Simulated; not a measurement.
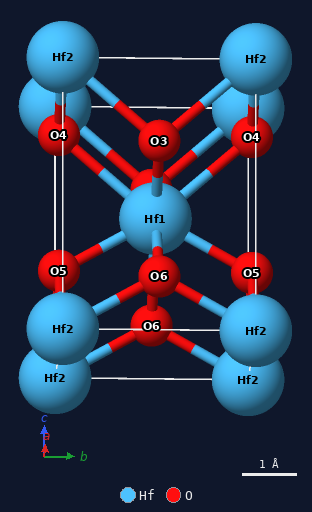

This is the input geometry for a relaxation of solid HfO₂ (set up in Pmmn). A ball-and-stick model of the cell of the calculation, seen from a free direction.

Case: uniaxial strain along a of -1.5 %; b, c and atoms relaxed.

Theory: DFT r2SCAN, scalar-relativistic, plane waves, PAW.

The input:
```yaml
crystal:
  lattice:
    - [3.5231719672, 0.0, 0.0]
    - [0.0, 3.5902374234, 0.0]
    - [0.0, 0.0, 5.222183981]
  atoms:
    - { symbol: Hf, position: [0.5, 0.5, 0.5] }
    - { symbol: Hf, position: [0.0, 0.0, 0.0] }
    - { symbol: O, position: [0.0, 0.5, 0.6961635346] }
    - { symbol: O, position: [0.5, 0.0, 0.8038364654] }
    - { symbol: O, position: [0.5, 0.0, 0.3038364654] }
    - { symbol: O, position: [0.0, 0.5, 0.1961635346] }
basis:
  ecutwfc: 500
kpoints:
  mp_grid: { grid: [6, 6, 6] }
hamiltonian:
  xc: r2scan
scf:
  occupations: { method: gaussian, width: 0.02 }
output:
  forces: true
  stress: true
  eigenvalues: true
relax:
  adjacent_minimum: "off"
  f_tol: 0.008
  max_steps: 40
  cell: { stress_tol: 0.015, fix: [a, angles] }
```

Command:
```bash
dft run input.yaml --threads 1 --pin off --max-ram 2560MiB --backend cpu --events-out ev --progress --plain --runs-dir out
```

### Where does the relaxation end?

The largest moves relative to the cell, 0.010 Å, are those of Hf1 and Hf2. Hf2 goes along +c. Largest moves by element: Hf 0.010 Å, O 0.006 Å. The drawn cell changes as follows: a unchanged at 3.523 Å, b 3.590 → 3.610 Å (+0.6 %), c 5.222 → 5.211 Å (−0.2 %); the volume changes by +0.3 %. Some distances before and after: Hf1–O4 2.396 → 2.404 Å, Hf1–O3 2.038 → 2.045 Å, Hf1–O6 2.371 → 2.364 Å. The space group, which depends on the tolerance, stays Pmmn (No. 59). The energy falls by 1.2 meV per atom in 5 accepted moves (6 points after the start). The largest force component goes from 0.41 to under 0.0001 eV/Å. The pressure goes from 2.33 to 1.23 GPa. At 1 point the geometry stayed and the basis and grid were re-selected for the new cell (energy shift of less than 0.05 meV per atom at most each time). The run took 2.8 min on 1 thread of Intel(R) Xeon(R) Platinum 8259CL CPU @ 2.50GHz (Skylake/Cascade Lake), on a shared host, peak memory 0.67 GiB.

Step by step:

```
step  E − E(0), meV/atom  largest force component, eV/Å  pressure, GPa  volume, Å³/atom                      note
   0                0.00                         0.4085           2.33           11.009                          
   1               -0.57                         0.1615           1.30           11.046                          
   2               -1.14                         0.0226           1.22           11.052                          
   3               -1.15                         0.0068           1.10           11.050                          
   4               -1.15                         0.0043           1.29           11.043                          
   5               -1.15                         0.0000           1.23           11.046                          
   6               -1.17                         0.0001           1.23           11.046  same geometry, new basis
```
